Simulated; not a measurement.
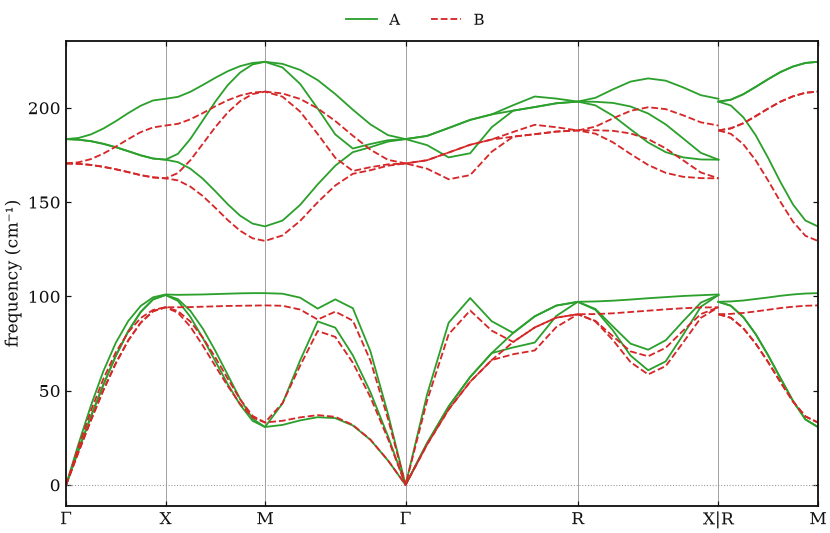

The figure compares two calculations of the phonon dispersion along Γ–X–M–Γ–R–X|R–M. The first is for ScCd, space group Pm-3m (No. 221).

Cell as given: a = 3.509 Å, b = 3.509 Å, c = 3.509 Å, α = 90.00°, β = 90.00°, γ = 90.00°; 2 atoms.

How it was computed, with an electronic-structure code: harmonic phonon frequencies at points of high symmetry, interpolated from the force constants of a q mesh with the long-range term in polar insulators, imaginary frequencies are negative; plane waves with PAW datasets, Γ-centred k mesh. Level: PBEsol, no spin polarisation.

```tsv
setting	value
wave cutoff	420 eV
k mesh	12×12×12
occupations	Fermi–Dirac
smearing width	0.15 eV
volume relative to the relaxed cell	1.02
phonon method	linear response
q mesh	2×2×2
```

In the second, the cell is compressed by 3.9 % in volume, to 20.76 Å³/atom.

> Which of A and B is the second calculation, and what did the change do?

A. The highest frequency on the path rises from 208.6 to 224.4 cm⁻¹ (+7.6 %) and the lowest frequency at R rises from 90.5 to 97.1 cm⁻¹ (+7.3 %). The shift of the highest frequency on the path amounts to a Grüneisen parameter of 1.83.

For both, limits of the calculation: levels loosely converged; metal sensitive to the k mesh.

Timing: of two timed runs behind this (PBEsol phonon), the shorter needed 79 s of wall time and the longer 82 s, on 2 threads (processor not recorded). The program was a development build.
